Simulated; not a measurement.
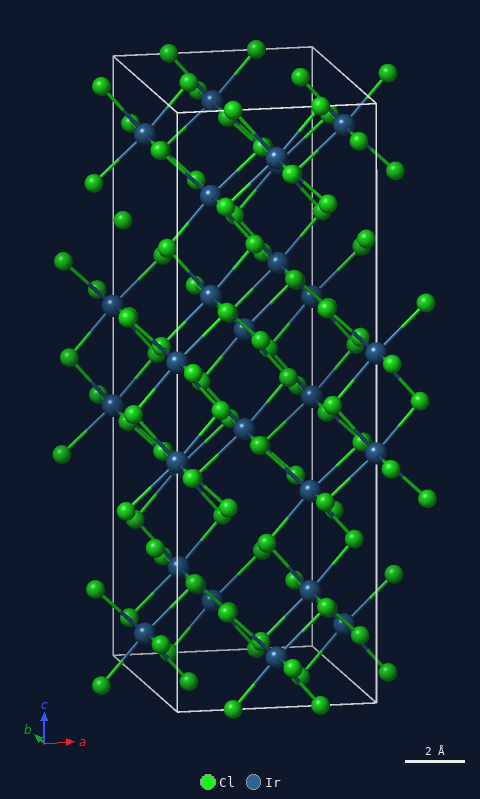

The image is a ball-and-stick drawing of a crystal, viewed slightly off an axis. Atoms at the boundary of the conventional unit cell (the box) are drawn once for each face, edge or corner they touch. Some atoms of the next cells are drawn as well.

Size of the cell: a = 6.943 Å, b = 9.799 Å, c = 20.798 Å, α = 90.00°, β = 90.00°, γ = 90.00°.

The composition is IrCl$_{3}$.

**Which Bravais lattice does it have?**

Face-centred orthorhombic.

**Describe the environment of the Cl atoms.**

Each Cl has two Ir in a bent arrangement at about 2.3 to 2.4 Å.

**Which atoms are bonded to Ir?**

Each Ir has six Cl in an octahedral arrangement at about 2.3 to 2.4 Å.

**In how many dimensions do the bonds extend?**

The bonds build a three-dimensional framework.

Where the cell comes from: a structure as deposited in the Crystallography Open Database, scaled to 99.7 % of the listed volume. No relaxation was applied. The program was used for an electronic-structure calculation on it.

At this level of theory the cell isn't at rest (force components up to 0.8 eV/Å), so its distances can differ from those at equilibrium, the more so the softer the solid.

Run time: the run behind this (16 atoms in its input) needed 2.5 min (wall time) on one thread (processor not recorded). Command: `dft run input.yaml --threads 1 --pin off --max-ram 2560MiB --backend cpu --events-out ev --progress --plain --runs-dir out`. The program was a development build.
